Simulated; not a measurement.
## AlN: 5 runs along one coordinate

System: AlN (P6₃/mmc, 4 atoms in the cell).
Method: DFT LDA, scalar-relativistic, plane waves, PAW, no spin polarisation.

The 5 runs differ only in the geometry, by a strain of the cell at fixed fractional positions. Against run 3, the strain is εxx = η and εyy = η. The structure derives from a Materials Project entry.

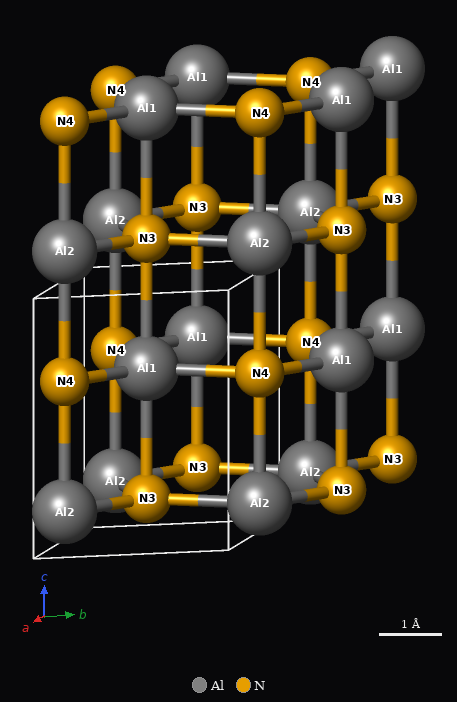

Figure 1. The structure of run 3 (ball-and-stick view of the cell of the calculation, repeated 2 × 2 × 2, seen slightly off an axis; atoms are numbered from 1 in the order of the input).

**Input of run 3**
```yaml
crystal:
  lattice:
    - [3.3121157418, 0.0, 0.0]
    - [-1.6560578709, 2.8683763727, 0.0]
    - [0.0, 0.0, 4.31318989]
  atoms:
    - { symbol: Al, position: [0.3333333333, 0.6666666667, 0.75] }
    - { symbol: Al, position: [0.6666666667, 0.3333333333, 0.25] }
    - { symbol: "N", position: [0.3333333333, 0.6666666667, 0.25] }
    - { symbol: "N", position: [0.6666666667, 0.3333333333, 0.75] }
basis:
  ecutwfc: 420
kpoints:
  mp_grid: { grid: [9, 9, 6] }
hamiltonian:
  xc: lda
scf:
  occupations: { method: gaussian, width: 0.05 }
output:
  forces: true
  stress: true
  eigenvalues: true
```

Run 2 differs from it as follows:
```diff
-    - [3.3121157418, 0.0, 0.0]
-    - [-1.6560578709, 2.8683763727, 0.0]
+    - [3.2624340057, 0.0, 0.0]
+    - [-1.6312170028, 2.8253507271, 0.0]
```

**Results, with one run withheld**

```tsv
run	strain parameter η (%)	free energy per atom, from the lowest run given (meV)	pressure (GPa)	gap on the mesh (eV)
1	−3.0000	0.00	0.83	3.39
2	−1.5000	?	?	?
3	0.0000	15.10	−12.99	2.97
4	1.5000	44.90	−18.34	2.79
5	3.0000	86.67	−22.83	2.61
```

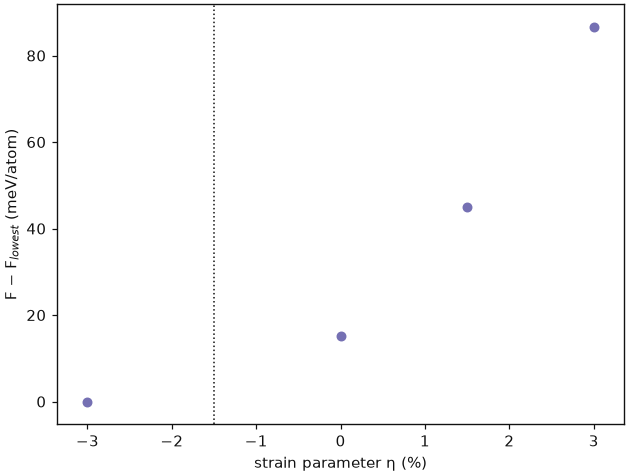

Figure 2. Free energy per atom of the runs given; the dotted line marks run 2.

Fit the runs given and predict run 2.

A quadratic polynomial in the coordinate, fitted to the 4 runs given, misses them by at most 0.63 meV per atom. With x = η − 0.3750, it reads F = 21.44 + 16.817 x + 3.0938 x² (meV per atom). At run 2 it gives 0.78 meV per atom, and the run itself gives −0.67. The fit has its minimum at η = −2.3429 %. The gap on the mesh goes, without turning, from 3.39 eV in run 1 to 2.61 eV in run 5; run 2 has 3.17 eV. These are gaps of this functional on this mesh, which can miss the band edges; they aren't the measured gap.

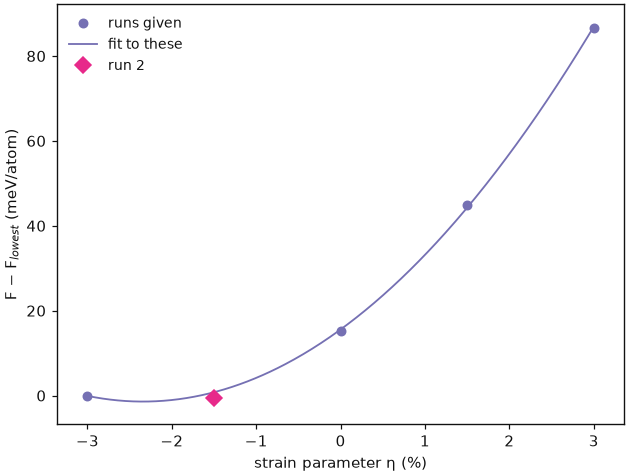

Figure 3. The fit and the withheld run.

**Output, shortened to warnings, some set-up lines, iterations and results (run 2)**
```
Basis set: ecut = 420 eV, 759 PW (Γ)
Symmetry: 24 space group operations
k-points: 48 of 486
Initial density: superposition of atomic densities (neutral atoms: chi_scale 0, normalization atom), corrected by the library's trained network
[...]
SCF iter   1: F=—  HF=-1779.287018 eV  |F-HF|=—  |Δ(HF+E_count)|=         —  Δρ=7.00e-3  dr2=2.13e-2  ethr=1.77e-3  ⟨swp⟩=5.7  Hψ=3746  notcnv=0
SCF iter   2: F=—  HF=-1779.281219 eV  |F-HF|=—  |Δ(HF+E_count)|=   5.80e-3  Δρ=3.86e-3  dr2=2.99e-3  ethr=1.33e-4  ⟨swp⟩=2.6  Hψ=1452  notcnv=0
SCF iter   3: F=—  HF=-1779.280242 eV  |F-HF|=—  |Δ(HF+E_count)|=   9.77e-4  Δρ=1.30e-3  dr2=3.27e-4  ethr=1.87e-5  ⟨swp⟩=2.1  Hψ=875  notcnv=0
SCF iter   4: F=—  HF=-1779.280101 eV  |F-HF|=—  |Δ(HF+E_count)|=   1.41e-4  Δρ=1.89e-4  dr2=6.69e-6  ethr=2.04e-6  ⟨swp⟩=2.0  Hψ=846  notcnv=0
SCF iter   5: F=—  HF=-1779.280098 eV  |F-HF|=—  |Δ(HF+E_count)|=   3.56e-6  Δρ=8.07e-6  dr2=9.09e-9  ethr=4.18e-8  ⟨swp⟩=2.0  Hψ=911  notcnv=0
SCF iter   6: F=-1779.280098 eV  HF=-1779.280098 eV  |F-HF|=5.21e-11  |Δ(HF+E_count)|=   2.55e-9  Δρ=7.76e-7  dr2=9.54e-11  ethr=5.68e-11  ⟨swp⟩=1.8  Hψ=1839  notcnv=0
SCF 1 converged in 6 iterations: F = -1779.280098 eV  dr2 = 9.54e-11
SCF converged after 6 iterations
Free energy (F): -1779.280098 eV
Harris-Foulkes:  -1779.280098 eV  (|F-HF|=5.21e-11)
Internal energy: -1779.280098 eV  (E = F + TS)
E sigma→0 (E₀):  -1779.280098 eV
Fermi energy:    10.451154 eV
--- Per-component energies (eV) ---
  E_band       = 36.218247
  E_kinetic    = 319.353956
  E_local      = -433.875167  (includes V_loc(G=0)·N_el)
  E_nonlocal   = 113.732270
  E_hartree    = 150.958708
  E_xc         = -201.821095
  E_vxc        = -216.087404  (∫ρ·V_xc dr)
  E_paw        = -1123.451880  (= ΣΔE_a)
  E_vpaw       = -48.823009  (= ΣTr[D̂ρ^β])
  E_aug_tail   = 0.000187  (compensation charges beyond the density's cutoff)
  E_ewald      = -604.448598
  E_core_change = 0.271521  (= ΣΔE_core)
  E_smearing   = -0.000000  (= −TS)
  E_closure    = -0.000000  (closes the sum)
  Σ components = -1779.280098   (vs F -1779.280098, Δ=0.00e0)
--- Forces (eV/Å), atoms counted from 1 ---
  atom   1  Al    -0.00000000     0.00000000     0.00000000
  atom   2  Al     0.00000000    -0.00000000    -0.00000000
  atom   3  N      0.00000000    -0.00000000     0.00000000
  atom   4  N      0.00000000     0.00000000    -0.00000000
  max |Σ_I F_I| component: 3.70e-17 eV/Å
--- Stress (GPa, compression-positive) ---
       -4.226580       0.000000      -0.000000
       -0.000000      -4.226580       0.000000
       -0.000000       0.000000     -11.500167
  P = ⅓ Tr σ = -6.6511 GPa (-66.511 kbar)
```

Time and hardware: 5 timed runs behind this (LDA single point; inputs of 4 atoms) took 1.5 to 2.2 s of wall time each (median 1.7 s), on one thread (processor not recorded). The program was a development build.
